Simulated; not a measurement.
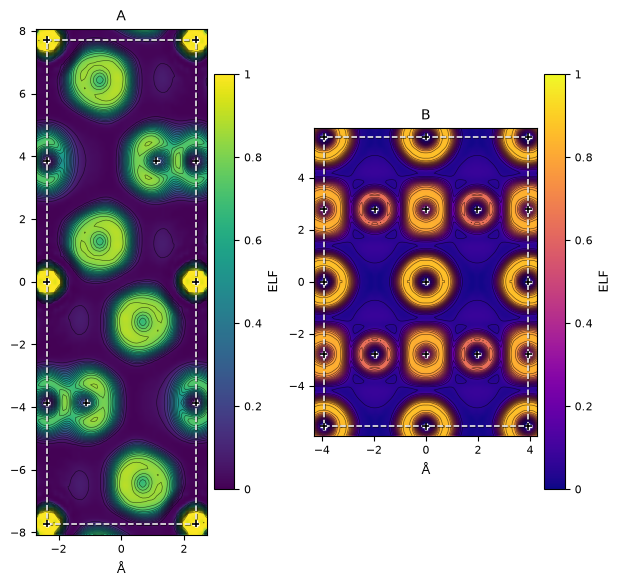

The electron localisation function of 2 systems, each on a plane through atoms (crosses mark nuclei in the plane).

Computed with DFT PBE, scalar-relativistic, plane waves, PAW.

System 1: SrTiO3, the (110) plane of the calculation cell. Space group Pm-3m; computed without spin polarisation.

System 2: LiNO3, the (010) plane of the conventional cell. Space group R-3c; a structure from a database of computed crystals, not necessarily the ambient phase.

### Which map belongs to which system?

Panel A is system 2, LiNO3: the plane holds Li, N and O. N–O (1.26 Å): the ELF peaks at about 0.85 between the atoms (inside overlapping PAW spheres, so only a guide): a covalent bond. Panel B is system 1, SrTiO3: the plane holds Sr, Ti and O. Ti–O (1.97 Å): the ELF peaks at about 0.85 in the valence shell of O, 0.6 Å from its nucleus, and is about 0.20 at the midpoint: no shared electron pair shows on this line.

Wall-clock times: PBE single point (40 atoms), 3.6 s on 8 threads of Intel Xeon Platinum 8259CL (Skylake/Cascade Lake); PBE cell relaxation (10 atoms), 29 s on 4 threads of Intel Xeon at 2.7 GHz. This isn't a like-for-like benchmark. The hosts were shared with other jobs. The program was a development build.
